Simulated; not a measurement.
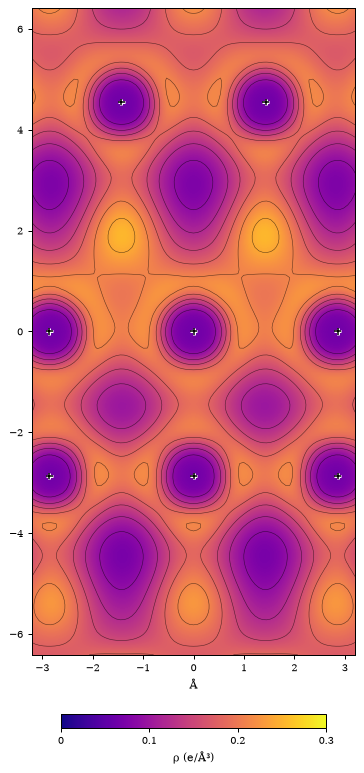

The valence electron density on a plane through atoms (crosses mark nuclei in the plane).

Computed with DFT PBE, scalar-relativistic, plane waves, PAW.

Candidates:
A. Al (interface cell), a = 2.86 Å, b = 12.12 Å, c = 16.62 Å, α = 90.00°, β = 90.00°, γ = 90.00°. 
B. Si, a = 5.47 Å, b = 5.47 Å, c = 5.47 Å, α = 90.00°, β = 90.00°, γ = 90.00°. Space group Fd-3m; a cell that goes back to a database of computed crystals (as listed there, or changed since), not necessarily the ambient phase.
C. ZnS, a = 5.44 Å, b = 5.44 Å, c = 5.44 Å, α = 90.00°, β = 90.00°, γ = 90.00°. Space group F-43m; a cell that goes back to a database of computed crystals (as listed there, or changed since), not necessarily the ambient phase.

### Which system is this?

Candidate A: Al on the (001) plane of the calculation cell, which holds Al. Al–Al (2.86 Å): ρ is about 0.21 e/Å³ halfway.

Time and hardware: 3 timed runs behind this (PBE cell relaxation; inputs of 2 to 34 atoms) took 2.1 s to 48 min of wall time each, on 4 to 8 threads of various AMD EPYC, Arm Neoverse and Intel Xeon processors. The hosts were shared with other jobs. The program was a development build.
